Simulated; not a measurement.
A periodic structure is given below.

```
Sb Bi
1.0
     6.38874    0.00000    0.00000
     0.00000    4.51452    0.00000
     0.00000    0.00000   13.54356
Sb Bi
6 6
Cartesian
  3.1944 2.2573 6.7713
  0.0000 0.0000 4.5150
  0.0000 2.2573 6.7722
  3.1944 0.0000 13.5431
  0.0000 2.2573 11.2867
  0.0000 0.0000 0.0004
  3.1944 0.0000 4.5141
  3.1944 0.0000 9.0286
  0.0000 0.0000 9.0295
  3.1944 2.2573 11.2858
  3.1944 2.2573 2.2568
  0.0000 2.2573 2.2577
```

Work out the structure from the coordinates.

The stoichiometry is BiSb. Space group Amm2 (No. 38), lattice base-centred orthorhombic. Cell content 6 Bi, 6 Sb; Z = 6. Bi takes three kinds of site: 2b with four Sb and two Bi in an octahedral arrangement (3.19 Å to Sb, 3.19 Å to Bi); 2b with four Bi and two Sb in an octahedral arrangement (3.19 Å to Bi, 3.19 Å to Sb); 2a with four Sb and two Bi in an octahedral arrangement (3.19 Å to Sb, 3.19 Å to Bi). Sb takes three kinds of site: 2b with four Bi and two Sb in an octahedral arrangement (3.19 Å to Bi, 3.19 Å to Sb); 2a with four Bi and two Sb in an octahedral arrangement (3.19 Å to Bi, 3.19 Å to Sb); 2a with four Sb and two Bi in an octahedral arrangement (3.19 Å to Sb, 3.19 Å to Bi). The bonds build a three-dimensional framework.

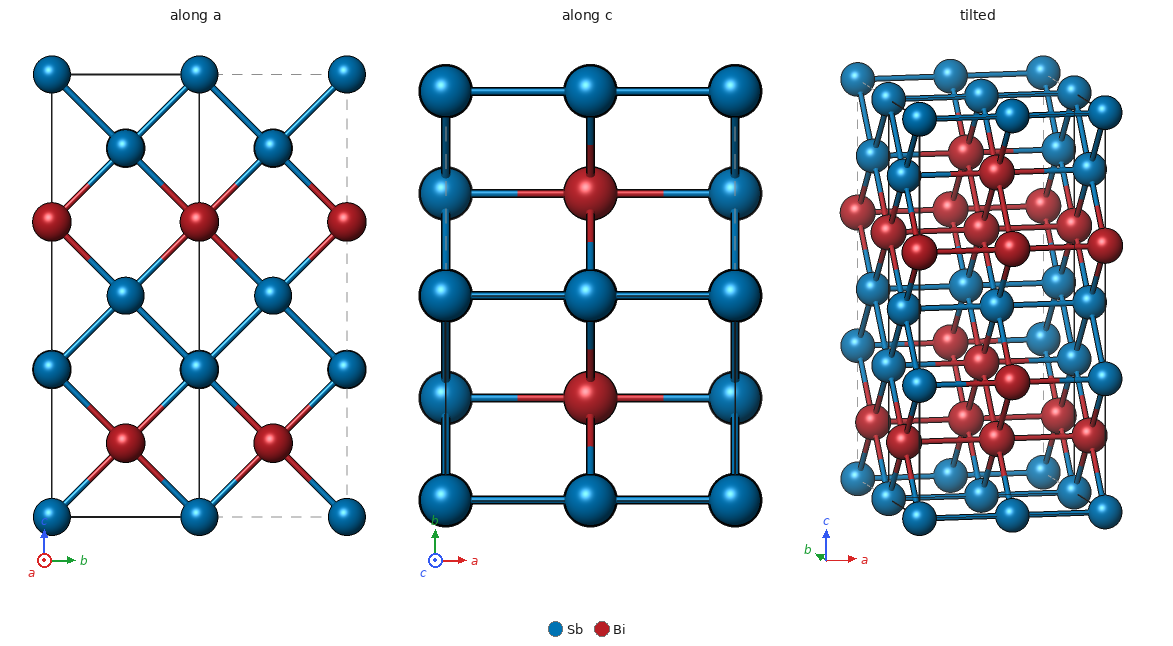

A ball-and-stick rendering, viewed along the a axis, along the c axis and slightly off an axis. Shown are 1×2×1 repeats of the conventional unit cell, one of them outlined in solid lines. Colours: bismuth red, antimony blue.

It goes back to a structure listed in the Materials Project, with elements exchanged, so it need not be a known form of the compound. Earlier steps of the study, as a rule a relaxation of our own, may have changed the cell and positions, so they can lie some per cent off the listed ones. It was set up as input for a calculation with the program.

Timing: the PBE cell relaxation behind this (6 atoms in its input) was stopped at its time limit after 2.8 min of wall time on one thread of Arm Neoverse V1, with a peak memory of 1.1 GiB. Launch command: `dft run input.yaml --threads 1 --pin off --max-ram 2560MiB --backend cpu --events-out ev --progress --plain --runs-dir out`. The host was shared, so the time is rough. The program was a development build.
